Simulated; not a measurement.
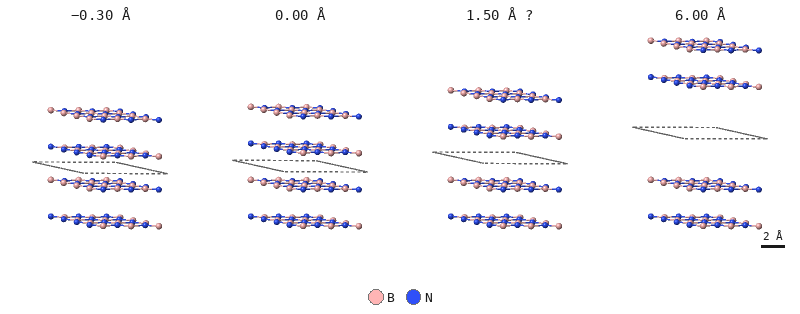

Solid BN (P6_3/mmc): the crystal is pulled apart rigidly along the normal of the (0 0 1) plane of the conventional cell, at a cut between a plane of B/N below and one of B/N above, 3.31 Å apart. One cut stands in each cell, which starts 13.2 Å high; nothing is relaxed, and the dashed outline marks the cut. The picture is a ball-and-stick view of the layers on both sides of the cut, seen from the side, nearly along the cut plane.

The calculation used DFT PBE+D3(BJ), scalar-relativistic, plane waves, PAW. Set-up: plane-wave cutoff 420 eV; k-point mesh 10 × 10 × 2; occupations gaussian; smearing width 0.05 eV; no spin polarisation. Energies (free energies at the smearing named) are counted from the relaxed crystal.

| opening (Å) | ΔE per area (J/m²) |
| --- | --- |
| −0.30 | 0.060 |
| −0.15 | 0.012 |
| 0.00 | 0.000 |
| 0.25 | 0.020 |
| 0.50 | 0.063 |
| 0.75 | 0.107 |
| 1.00 | 0.148 |
| 1.50 | ? |
| 2.00 | 0.254 |
| 3.00 | 0.299 |
| 6.00 | 0.338 |

### Estimate the missing energy from the other rows, and compare with the calculation.

A straight line between the two neighbours gives 0.201 J/m². A cubic through the four nearest rows (0.75, 1.00, 2.00, 3.00) gives, with Lagrange weights, (−0.5333)(0.107) + (1.1250)(0.148) + (0.4500)(0.254) + (−0.0417)(0.299) = 0.211 J/m². The calculation gives 0.211 J/m², so the cubic is right to the digits shown and the straight line 0.010 J/m² too low, as the curve bends downwards here.

The whole profile:

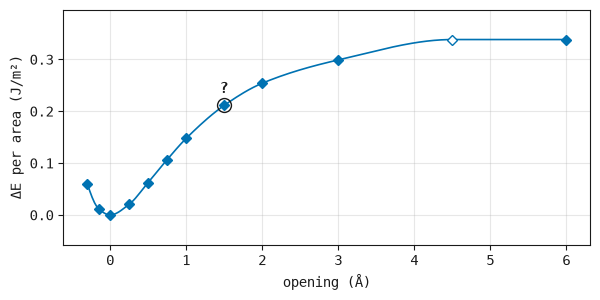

Cost: 11 of the runs behind this (PBE+D3(BJ) single point; inputs of 8 atoms) took 1.4 to 3.1 s of wall time each (median 1.8 s), on 2 threads of Arm Neoverse V1. Launch command: `dft run input.yaml --threads 2 --pin off --max-ram 5120MiB --backend cpu --events-out ev --progress --plain --runs-dir out`. The hosts were shared, so the times are rough. The program was a development build.
